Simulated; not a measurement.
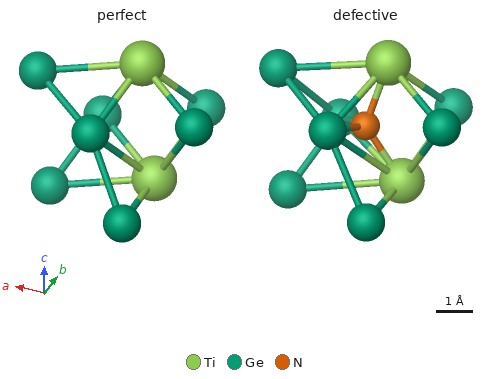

Left: perfect TiGe2. Right: the same region with one point defect, after relaxing the atoms in a supercell of 24 sites. A ball-and-stick model of the atoms within 3.3 Å of one point, seen from a free direction.

These are results of an electronic-structure code, DFT PBE, scalar-relativistic, plane waves, PAW, not measurements. (plane-wave cutoff 420 eV; k-point mesh 4 × 4 × 4; occupations gaussian; smearing width 0.1 eV; mesh shifted by (0.5, 0.5, 0.5); no spin polarisation) The cell is small and the k-mesh coarse, so the numbers are rough. The axes drawn are those of the host's conventional cell.

What kind of defect was made?

Answer. An extra nitrogen atom is put between the host's atoms (an interstitial).

The charge state of the cell is 0.

What does the relaxation do around it?

Answer. The N atom starts with 2 Ge at 1.81 to 1.84 Å, 2 Ti at 1.81 to 1.82 Å around its place and ends with 2 Ti at 1.90 to 1.94 Å, 2 Ge at 1.97 to 2.01 Å. Of the host's atoms, a germanium atom moves furthest from its site, by 0.24 Å. The N atom itself moves 0.08 Å from where it was put. Relaxing the atoms from the host's sites lowers the energy by 1.28 eV. At a tolerance of 0.02 Å the relaxed supercell has space group P1.

Wall-clock times, where recorded: PBE single point (24 atoms), 6.1 s; PBE relaxation (25 atoms), 2.7 min. They ran on 4 threads of AMD EPYC 9R45 (Zen 5). Launch command: `dft run input.yaml --threads 4 --pin off --max-ram 10240MiB --backend cpu --events-out ev --progress --plain --runs-dir out`. Each time covers all that its run computed. The machines were shared, so the times are rough. The program was a development build.
